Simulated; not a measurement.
Take the following structure.

```
CELL_PARAMETERS angstrom
5.31359 0.00000 0.00000
0.00000 5.31359 0.00000
0.00000 0.00000 16.35430
ATOMIC_POSITIONS crystal
Rb 0.00000 0.00000 0.36054
Rb 0.50000 0.50000 0.13946
Cd 0.00000 0.00000 0.00000
Cl 0.50000 0.00000 0.00000
Cl 0.00000 0.50000 0.00000
Cl 0.00000 0.00000 0.15959
Cl 0.50000 0.50000 0.34041
Rb 0.50000 0.50000 0.86054
Rb 0.00000 0.00000 0.63946
Cd 0.50000 0.50000 0.50000
Cl 0.00000 0.50000 0.50000
Cl 0.50000 0.00000 0.50000
Cl 0.50000 0.50000 0.65959
Cl 0.00000 0.00000 0.84041
```

Characterise the structure given above.

The formula is Rb$_{2}$CdCl$_{4}$. The symmetry is that of I4/mmm (No. 139), on a body-centred tetragonal lattice. It belongs to the family called K₂NiF₄ type. With Z = 2, the cell contains 4 Rb, 2 Cd, 8 Cl. The polyhedra are CdCl6 octahedra; they share corners. Each Rb has nine Cl at 3.29 to 3.77 Å. Each Cd atom is coordinated by six Cl in an octahedral arrangement at 2.61 to 2.66 Å. Cl takes two kinds of site: 4c with four Rb and two Cd in a distorted octahedral arrangement (3.50 Å to Rb, 2.66 Å to Cd); 4e with five Rb and one Cd in a distorted octahedral arrangement (3.29 to 3.77 Å to Rb, 2.61 Å to Cd). With all bonds counted the structure is a three-dimensional framework. Leaving out the bonds to Rb, what remains is CdCl4 layers parallel to (001).

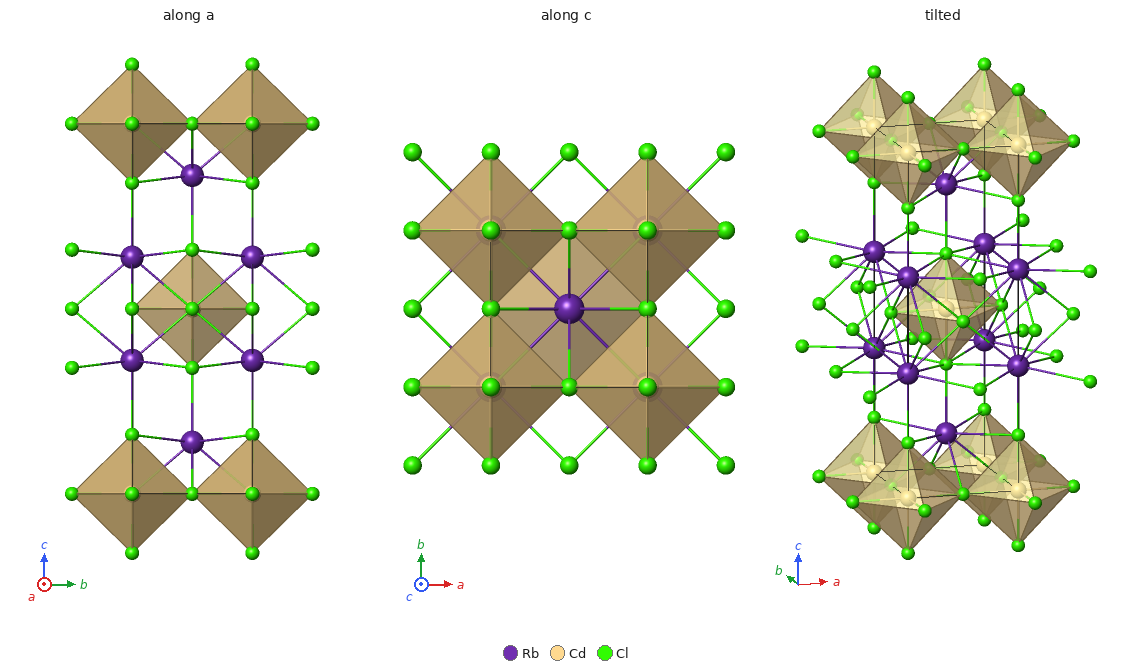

A polyhedral picture of a crystal structure, seen along the a axis, along the c axis and slightly off an axis. The parallelepiped is the conventional unit cell. Some neighbours outside the box are added. Colours: rubidium purple, cadmium orange, chlorine green.

The model was built from a structure listed in the Materials Project. What is shown is the relaxed result from DFT PBE, scalar-relativistic, plane waves, PAW.

Time and hardware: the PBE cell relaxation behind this (7 atoms in its input) needed 33 s of wall time on 4 threads of Arm Neoverse V1, with a peak memory of 0.71 GiB. Command: `dft run input.yaml --threads 4 --pin off --max-ram 9216MiB --backend cpu --events-out ev --progress --plain --runs-dir out`. The host was shared with other jobs. The program was a development build.
